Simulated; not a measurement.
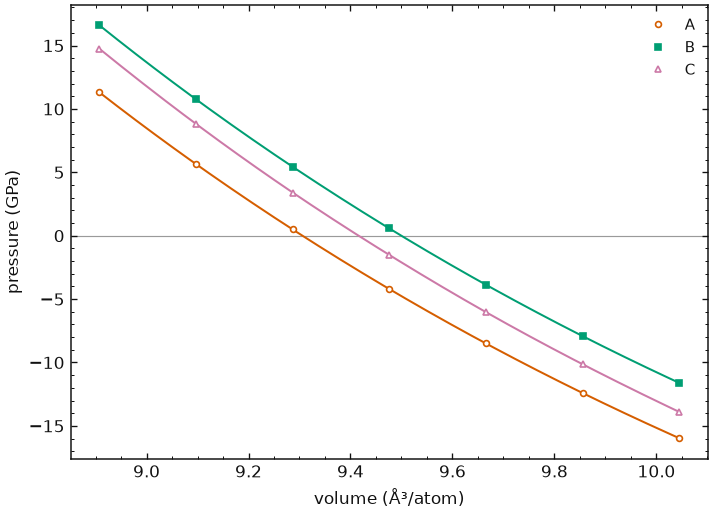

The figure shows the pressure against volume, with one curve for each functional, for BN (space group Fmm2). The labels are replaced by letters. In alphabetical order the cases are: HSE06; LDA; PBEsol.

Method: plane-wave DFT, no spin polarisation; energies at scaled volumes of the given cell, shape and fractions fixed, counted from the fit's minimum, third-order Birch-Murnaghan fit. All runs: no spin polarisation.

occupations Fermi–Dirac; smearing width 0.05 eV; potentials built-in PAW; wave cutoff 420 eV; density cutoff 1680 eV.

Which letter stands for which functional?

A: LDA; B: PBEsol; C: HSE06.

Caveats: the atomic fractions, and in a volume scan the shape, are frozen while scaling, which makes layered, chain and framework solids too stiff.

Timing: 24 timed runs behind this took 2.6 s to 5.5 min of wall time each (median 5.2 s), on 2 threads of AMD EPYC 7R13 (Zen 3) or Intel Xeon at 2.7 GHz, plus one NVIDIA H100 GPU for 7 of the runs. Shared hosts; development build.
